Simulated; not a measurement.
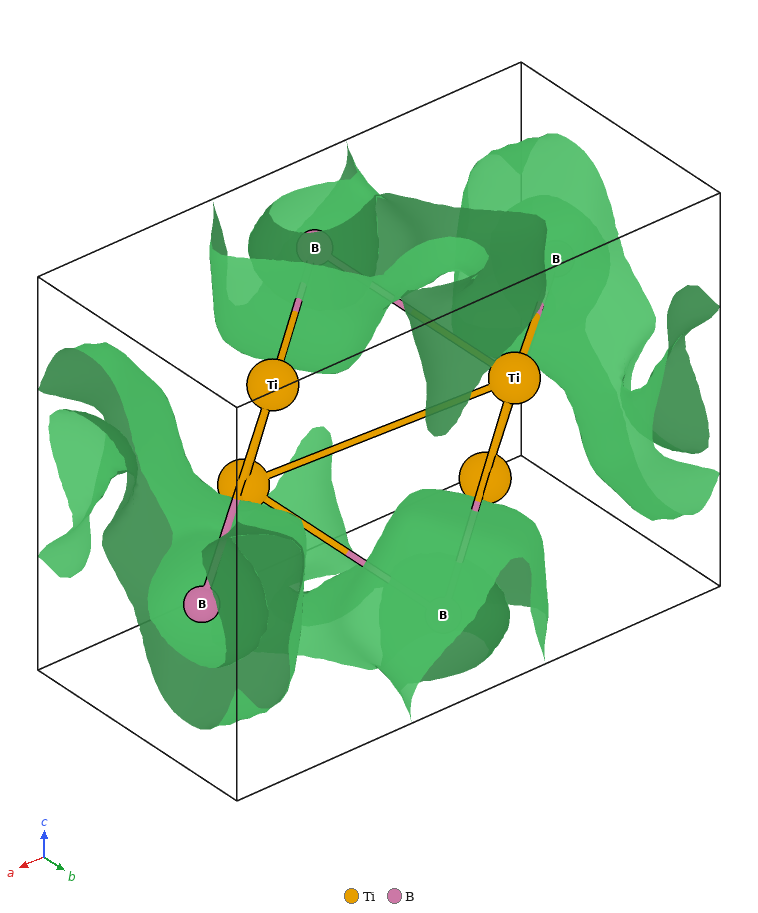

*TiB. Isosurface of the electron localisation function at 0.6 (green), seen at an oblique angle. Only the valence region is drawn (cores and ρ < 0.01 e/Å³ removed). Sticks mark near contacts.*

Space group Pnma.

Computed with Kohn-Sham DFT of a periodic cell, PBEsol, built-in PAW.

Core electrons are frozen (PAW), and the valence fields are smoothed inside the atomic spheres.

### Where are the electrons localised?

The surface consists of channels that run through the cell in one direction, counted in one cell of 8 atoms. Regions shared between cells count once.

Values along some short contacts:
B–B (1.80 Å): the ELF peaks at about 0.85 between the atoms. Ti–B (2.33 Å): the ELF peaks at about 0.65 in the valence shell of B, 0.8 Å from its nucleus, and is about 0.25 at the midpoint.

### Metal or insulator at this level of theory?

It is metallic or semimetallic at this level of theory: no gap opens.

Timing: the PBEsol cell relaxation behind this (8 atoms in its input) took 23 s of wall time on 4 threads of Arm Neoverse V2, with a peak memory of 0.52 GiB. The host was shared, and the program was a development build.
